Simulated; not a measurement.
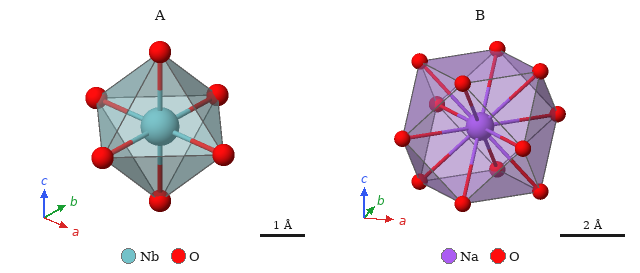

Coordination polyhedra in NaNbO3 (Pm-3m). The shape measure S (0 to 100) is the computed least-squares distance from an ideal polyhedron; S = 0 means ideal. Source: a calculation's input that goes back to an entry of the Crystallography Open Database (an earlier step may have relaxed or displaced it).

Q: Name each polyhedron.

A: A. NbO6: an essentially ideal octahedron (coordination number 6, S = 0.00; next best trigonal prism, S = 16.7); mean bond 1.99 Å.
B. NaO12: an essentially ideal cuboctahedron (coordination number 12, S = 0.00; next best icosahedron, S = 5.3); mean bond 2.81 Å.

The PBE single point behind this (5 atoms in its input) needed 42 s of wall time on one thread of Intel Xeon Platinum 8488C (Sapphire Rapids). The host was shared, and the program was a development build.
